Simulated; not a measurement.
The calculation's input:

```
crystal:
  lattice:
    - [1.6281410142, -2.2886844295, 0.0]
    - [1.6281410142, 2.2886844295, 0.0]
    - [0.0, 0.0, 4.6289491584]
  atoms:
    - { symbol: W, position: [0.5, 0.5, 0.5] }
    - { symbol: Nb, position: [0.0, 0.0, 0.0] }
hamiltonian:
  xc: hse06
  pseudopotentials: { kind: paw }
kpoints:
  mp_grid: { grid: [6, 6, 4] }
scf:
  occupations: { method: fermi_dirac, width: 0.05 }
output:
  forces: true
  stress: true
  eigenvalues: true
  write_density: true
  write_potential: true
  elf: true
  volumetric_format: npy
```

Below, planes, directions and counts refer to the conventional cell (a = 3.26 Å, b = 4.58 Å, c = 4.63 Å, α = 90.00°, β = 90.00°, γ = 90.00°).

Space group Cmmm; a cell that goes back to a database of computed crystals (as listed there, or changed since), not necessarily the ambient phase; computed pressure about −9 GPa in this cell.

The calculation used Kohn-Sham DFT of a periodic cell, HSE06, built-in PAW.

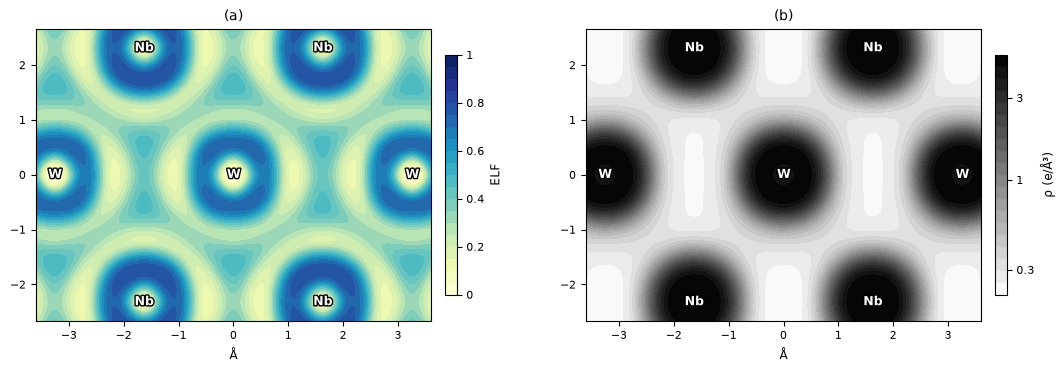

NbW. (a) electron localisation function; (b) valence pseudo-density on the (010) plane of the conventional cell.

What do the fields say about this system?

Atoms in the plane: W and Nb.
Nb–W (2.83 Å): the density is about 0.33 e/Å³ at the midpoint; the ELF is about 0.30 at the midpoint.
Between the atoms the lowest density in this plane is 0.22 e/Å³.
The features right at W and Nb lie inside the PAW spheres, where the map follows smoothed inner orbitals and isn't to be read closely.

Does the calculation make it a metal, or give it a gap?

It is gapless in this calculation (a metal or semimetal).

Timing: a run of the HSE06 single point behind this (2 atoms in its input) needed 28 s of wall time on one NVIDIA H100 GPU, with 2 threads of AMD EPYC 7R13 (Zen 3). The host was shared, so the time is rough. The program was a development build.
